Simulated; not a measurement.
Take the following structure.

```xyz
2
Lattice="2.8900 0.0000 0.0000 -1.4450 2.5028 0.0000 0.0000 0.0000 2.8300" Properties=species:S:1:pos:R:3 pbc="T T T"
W     0.0000    1.6685    1.4150
N     0.0000    0.0000    0.0000
```

**Summarise the structure in words.**

Chemical formula WN. The lattice is primitive hexagonal and the space group P-6m2 (No. 187). Its structure type: tungsten carbide (WC) type. The cell comprises 1 formula unit: 1 W, 1 N. W is linked to eight W and six N (2.83 to 2.89 Å to W, 2.19 Å to N). Each N atom is coordinated by six W in a trigonal prismatic arrangement at 2.19 Å. The bonds build a three-dimensional framework.

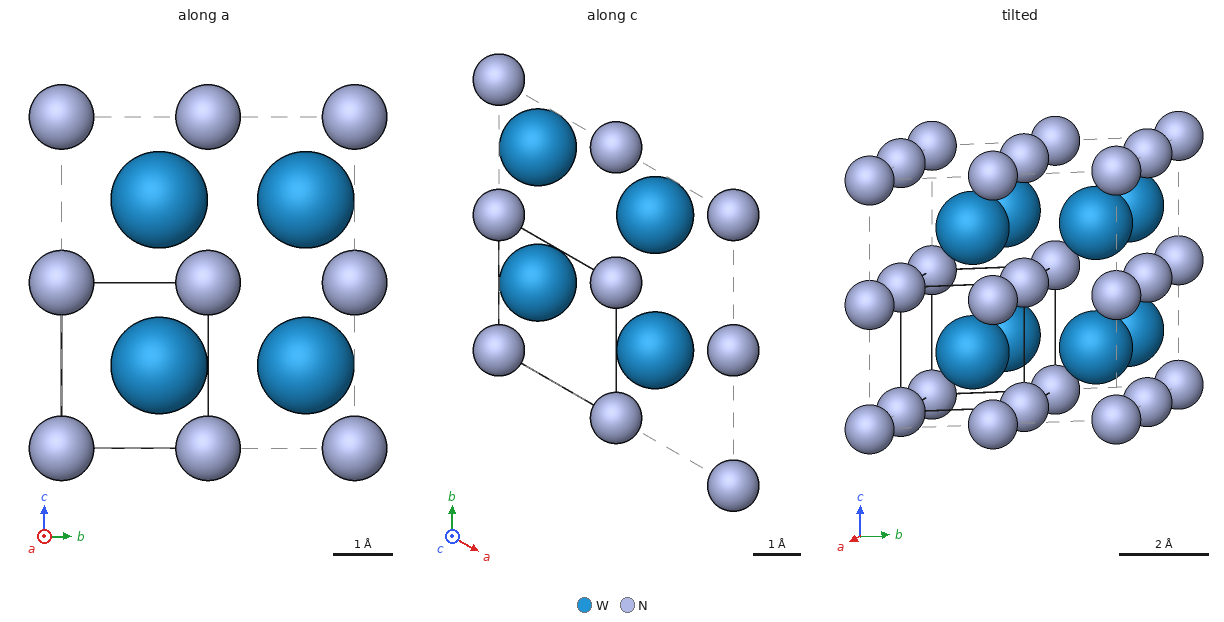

Spheres-only model, viewed along the a axis, along the c axis and slightly off an axis. The conventional unit cell (solid box) is repeated to 2×2×2 cells.

It goes back to a structure as deposited in the Crystallography Open Database. Earlier steps of the study may have refined or changed the cell and positions. The program was used for an electronic-structure calculation on it.

At this level of theory the cell isn't at rest (compressed, at 5 GPa), so its distances can differ from those at equilibrium, the more so the softer the solid.

The PBE single point behind this (2 atoms in its input) needed 13 s (wall time) on one thread of Intel Xeon Platinum 8259CL (Skylake/Cascade Lake). Launch command: `dft run input.yaml --threads 1 --pin off --max-ram 2560MiB --backend cpu --events-out ev --progress --plain --runs-dir out`. The host was shared, so the time is rough. The program was a development build.
